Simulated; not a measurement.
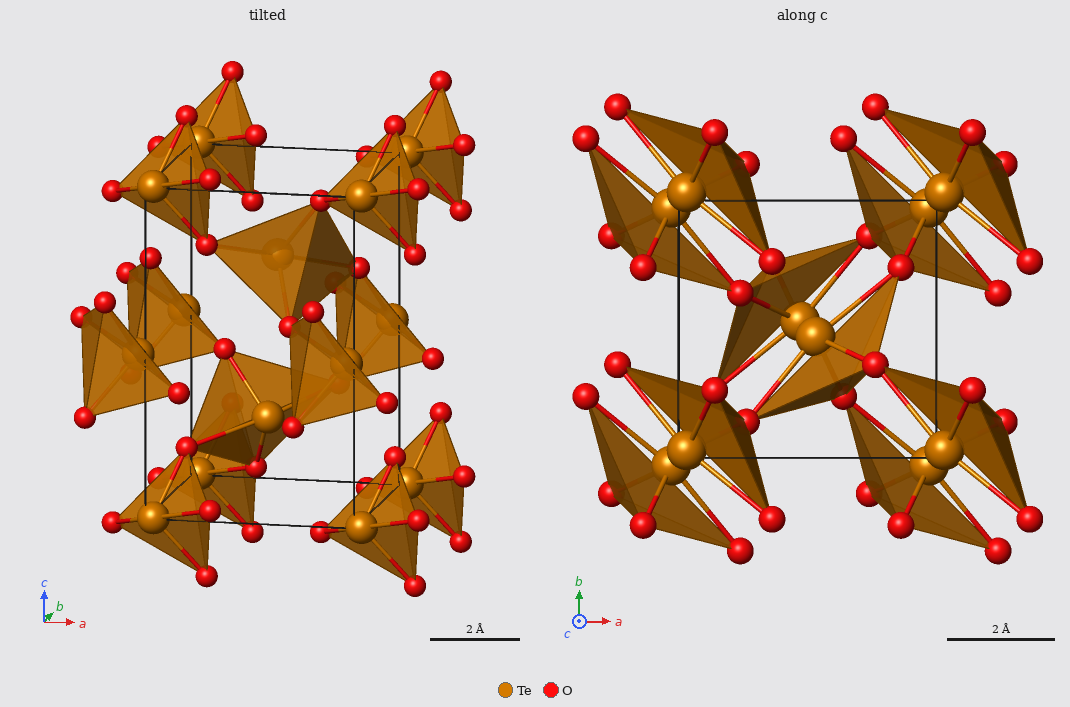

The crystal in a polyhedral representation, seen slightly off an axis and along the c axis. Lines trace the edges of the conventional unit cell. Some neighbours outside the box are added.

TeO₂, space group P4_12_12 (No. 92), a = 4.844 Å, b = 4.844 Å, c = 7.704 Å, α = 90.00°, β = 90.00°, γ = 90.00°. Starting structure: a structure listed in the Materials Project. Earlier steps of the study, as a rule a relaxation of our own, may have changed the cell and positions, so they can lie some per cent off the listed ones. A calculation with the program used it as input.

This one geometry was computed with an electronic-structure code (DFT, plane waves, PAW) at five levels of theory: PBE0, HSE06, PBE with spin-orbit coupling, PBE and r2SCAN. It was relaxed beforehand with r2SCAN.

### Which level gives the highest pressure at this volume, and what does that say about its equilibrium volume?

Highest: PBE with spin-orbit coupling (5.6 GPa) and PBE (5.5 GPa), which points to the largest equilibrium volume. Lowest, with the smallest volume: PBE0 (-1.6 GPa) and HSE06 (-1.5 GPa). Levels within 0.5 GPa of each other can't be told apart.

### How does the band gap change with the level of theory?

PBE with spin-orbit coupling: a gap of 2.96 eV, indirect; PBE: a gap of 3.04 eV, indirect; r2SCAN: a gap of 3.43 eV, indirect; HSE06: a gap of 4.16 eV, indirect; PBE0: a gap of 4.88 eV, indirect.

### Collect the results in a table.

| level | cutoff (eV) | k-mesh of the run's cell | gap (eV) | pressure (GPa) |
| --- | --- | --- | --- | --- |
| PBE0 | 420 | 4×4×2 | 4.88 | -1.6 |
| HSE06 | 420 | 4×4×2 | 4.16 | -1.5 |
| PBE with spin-orbit coupling | 420 | 6×6×4 | 2.96 | 5.6 |
| PBE | 420 | 6×6×4 | 3.04 | 5.5 |
| r2SCAN | 500 | 6×6×4 | 3.43 | 0.0 |

Gaps are taken on the k-mesh, the band path or extra points of each run.

Cost: 5 timed runs behind this (inputs of 12 atoms) took 5.5 to 72 s of wall time each (median 5.8 s), on one NVIDIA H100 GPU, with 2 threads of AMD EPYC 7R13 (Zen 3). For example: r2SCAN single point, 5.5 s; PBE band structure, 5.5 s; HSE06 single point, 51 s; PBE0 single point, 72 s. The times give a sense of scale, and aren't a controlled comparison. The hosts were shared, and the program was a development build.
